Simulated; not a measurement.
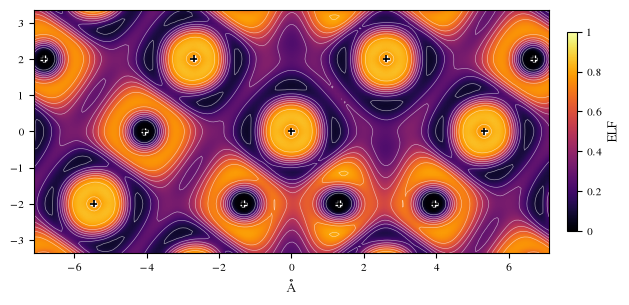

The electron localisation function on a plane through atoms (crosses mark nuclei in the plane).

Level of theory: DFT PBE, scalar-relativistic, plane waves, PAW.

Candidates:
A. BaSrO2, a = 3.82 Å, b = 3.82 Å, c = 5.40 Å, α = 90.00°, β = 90.00°, γ = 90.00°. Space group P4/mmm; a structure from a database of computed crystals, not necessarily the ambient phase.
B. HfB, a = 3.47 Å, b = 3.47 Å, c = 13.54 Å, α = 90.00°, β = 90.00°, γ = 120.00°. Space group P-3m1; a generated structure, not necessarily the stable one; computed without spin polarisation.

Which candidate gave the map?

Answer. Candidate B: HfB on the (110) plane of the conventional cell, which holds Hf and B. Hf–B (2.40 Å): the ELF peaks at about 0.70 in the valence shell of B, 0.8 Å from its nucleus, and is about 0.20 at the midpoint. Hf–B (2.43 Å): the ELF peaks at about 0.75 in the valence shell of B, 0.8 Å from its nucleus, and is about 0.25 at the midpoint.

Run times: of two timed runs behind this (PBE cell relaxation; inputs of 4 to 10 atoms), the shorter took 49 s of wall time and the longer 5.8 min, on one thread of Arm Neoverse V1. The hosts were shared with other jobs. The program was a development build.
